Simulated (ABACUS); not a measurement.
## SnO₂: 7 runs along one coordinate

System: SnO₂ (P4₂/mnm, 6 atoms in the cell).
Method: Kohn-Sham DFT of a periodic cell, PBE, PseudoDojo NC SR 0.4.1 PBE standard, no spin polarisation (ABACUS 3.10.1).

The 7 runs differ only in the geometry, by an even scaling of the cell at fixed fractional positions. The structure derives from an entry of the Crystallography Open Database.

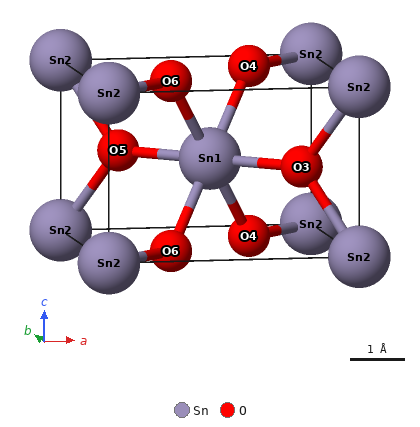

Figure 1. The structure of run 4 (ball-and-stick view of the cell of the calculation, seen slightly off an axis; atoms are numbered from 1 in the order of the input).

## Input file of run 4
```
INPUT_PARAMETERS
suffix              SnO2
calculation         scf
basis_type          pw
pseudo_dir          ./
symmetry            1
dft_functional      pbe
ecutwfc             84
pseudo_rcut         10
nspin               1
nbands              32
ks_solver           dav
smearing_method     fd
smearing_sigma      0.00367493
scf_thr             1e-08
scf_nmax            100
mixing_type         broyden
mixing_beta         0.7
cal_force           1
cal_stress          1
kpar                4
```

## File STRU of run 4
```
ATOMIC_SPECIES
Sn 118.7100 Sn.upf
O 15.9990 O.upf

LATTICE_CONSTANT
1.8897261246

LATTICE_VECTORS
4.7380000000 0.0000000000 0.0000000000
0.0000000000 4.7380000000 0.0000000000
0.0000000000 0.0000000000 3.1865000000

ATOMIC_POSITIONS
Direct

Sn
0.0
2
0.5000000000 0.5000000000 0.5000000000 1 1 1
0.0000000000 0.0000000000 0.0000000000 1 1 1

O
0.0
4
0.8071000000 0.1929000000 0.5000000000 1 1 1
0.6929000000 0.6929000000 0.0000000000 1 1 1
0.1929000000 0.8071000000 0.5000000000 1 1 1
0.3071000000 0.3071000000 0.0000000000 1 1 1
```

## File KPT of run 4
```
K_POINTS
0
Gamma
6 6 8 0 0 0
```

Command:
```bash
OMP_NUM_THREADS=1 mpirun -np 4 abacus > log
```

Run 5 differs from it as follows:
```diff
-4.7380000000 0.0000000000 0.0000000000
-0.0000000000 4.7380000000 0.0000000000
-0.0000000000 0.0000000000 3.1865000000
+4.7693783979 0.0000000000 0.0000000000
+0.0000000000 4.7693783979 0.0000000000
+0.0000000000 0.0000000000 3.2076032640
```

## Results, with one run withheld

```tsv
run	volume per atom (Å³)	free energy per atom, from the lowest run given (meV)	pressure (GPa)	gap on the mesh (eV)
1	11.207	117.87	29.30	2.02
2	11.445	78.95	23.02	1.76
3	11.684	48.88	17.40	1.51
4	11.922	26.73	12.36	1.27
5	12.161	?	?	?
6	12.399	3.00	3.80	0.82
7	12.637	0.00	0.19	0.61
```

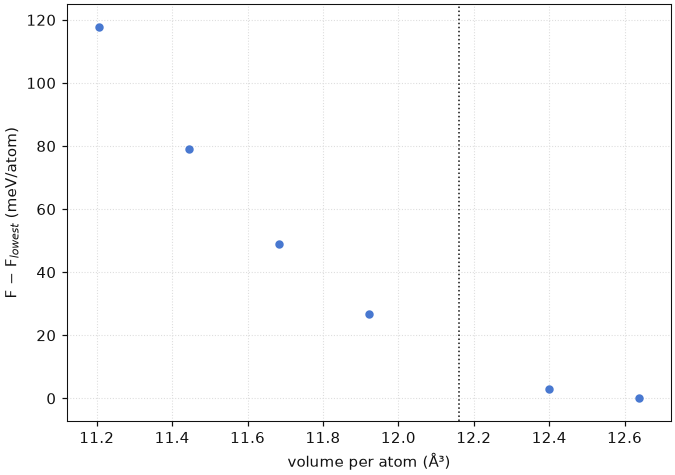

Figure 2. Free energy per atom of the runs given; the dotted line marks run 5.

What should run 5 give?

A cubic polynomial in V^(−2/3) (the Birch–Murnaghan form), fitted to the 6 runs given, misses them by at most 0.04 meV per atom. With x = V^(−2/3) − 0.19223 Å⁻², it reads F = 31.363 + 7835.5 x + 4.9788e+05 x² + 1.0856e+06 x³ (meV per atom). At run 5 it gives 11.67 meV per atom, and the run itself gives 11.69. The slope of the fit gives a pressure −dF/dV of 7.89 GPa there, and the run prints 7.84 GPa. The fit has no minimum inside this range. The gap on the mesh goes, without turning, from 2.02 eV in run 1 to 0.61 eV in run 7; run 5 has 1.04 eV. These are gaps of this functional on this mesh, which can miss the band edges; they aren't the measured gap.

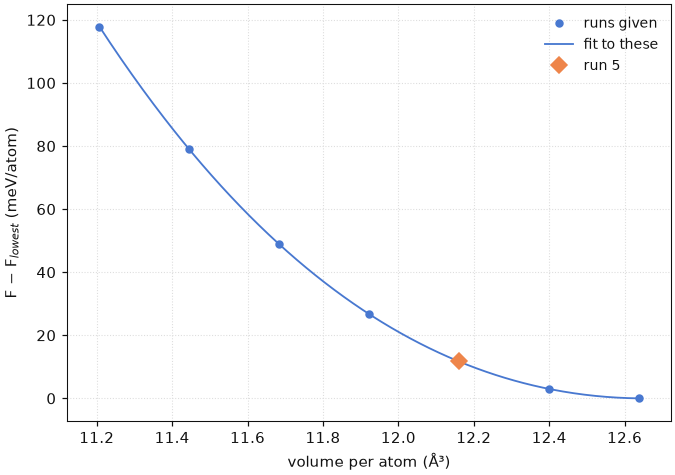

Figure 3. The fit and the withheld run.

## Some lines of the output (run 5)
```
[...]
 E_Fermi        0.6245757556         8.4977891088
 E_Fermi        0.8297630558         11.2895055485
 E_Fermi        0.7293085476         9.9227518468
 E_Fermi        0.7362369120         10.0170170815
 E_Fermi        0.7359889798         10.0136437906
 E_Fermi        0.7363741451         10.0188842338
 E_Fermi        0.7363105010         10.0180183108
 E_Fermi        0.7363231676         10.0181906493
 E_KS(sigma->0) -447.5852515878      -6089.7097623580
 E_Fermi        0.7363263372         10.0182337734
 final etot is -6089.7097625 eV
 EFERMI = 10.018233773 eV
 TOTAL-PRESSURE: 78.449386 KBAR
 !FINAL_ETOT_IS -6089.7097625261067151 eV
```

Run times: 7 timed runs behind this (PBE equation of state; inputs of 6 atoms) took 37 to 41 s of wall time each (median 38 s), on 4 MPI ranks of Intel Xeon Platinum 8488C (Sapphire Rapids). The hosts were shared with other jobs, which can slow a run.
